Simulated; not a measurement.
System: TaGe$_{2}$.

```cif
data_structure
_symmetry_space_group_name_H-M 'P 1'
_symmetry_Int_Tables_number 1
_cell_length_a 4.9228
_cell_length_b 4.9228
_cell_length_c 7.5957
_cell_angle_alpha 90.000
_cell_angle_beta 90.000
_cell_angle_gamma 120.000
_cell_volume 159.41
loop_
_atom_site_label
_atom_site_type_symbol
_atom_site_fract_x
_atom_site_fract_y
_atom_site_fract_z
_atom_site_occupancy
Ta1 Ta 0.50000 0.00000 0.50000 1
Ta2 Ta 0.50000 0.50000 0.83333 1
Ta3 Ta 0.00000 0.50000 0.16667 1
Ge1 Ge 0.16700 0.33400 0.50000 1
Ge2 Ge 0.83300 0.16700 0.83333 1
Ge3 Ge 0.66600 0.83300 0.16667 1
Ge4 Ge 0.83300 0.66600 0.50000 1
Ge5 Ge 0.16700 0.83300 0.83333 1
Ge6 Ge 0.33400 0.16700 0.16667 1
```

Space group P6₂22; computed pressure about −12 GPa in this cell; computed without spin polarisation.

These are results of DFT, PAW plane waves, r2SCAN, not measurements.

**What will maps of the valence pseudo-density and electron localisation function show?**

Ta–Ge (2.90 Å): ρ at the midpoint is about 0.25 e/Å³; the ELF is about 0.35 at the midpoint.
Bader's partition of the density gives Ta +0.99 and Ge −0.50 e.

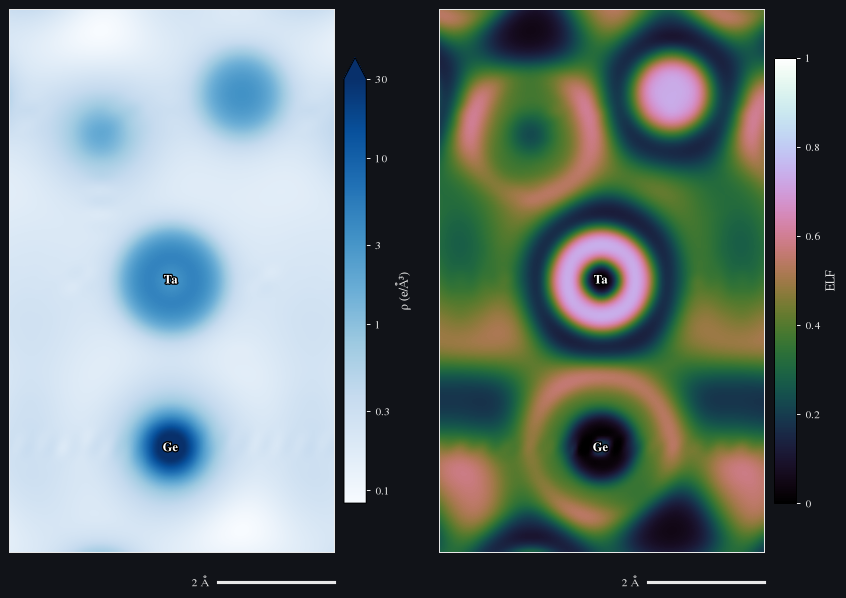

Computed valence pseudo-density and electron localisation function on the (101) plane of the conventional cell, in this order. Atoms just off the plane (Ta, 0.6 Å away and Ge, 0.6 Å away) can leave unmarked features too.

Core electrons are frozen (PAW), and the valence fields are smoothed inside the atomic spheres.

Timing: the run behind this (9 atoms in its input) needed 3.9 min of wall time on one thread of Arm Neoverse V1, with a peak memory of 1.1 GiB. Launch command: `dft run input.yaml --threads 1 --pin off --max-ram 2560MiB --backend cpu --events-out ev --progress --plain --runs-dir out`. The host was shared with other jobs. The program was a development build.
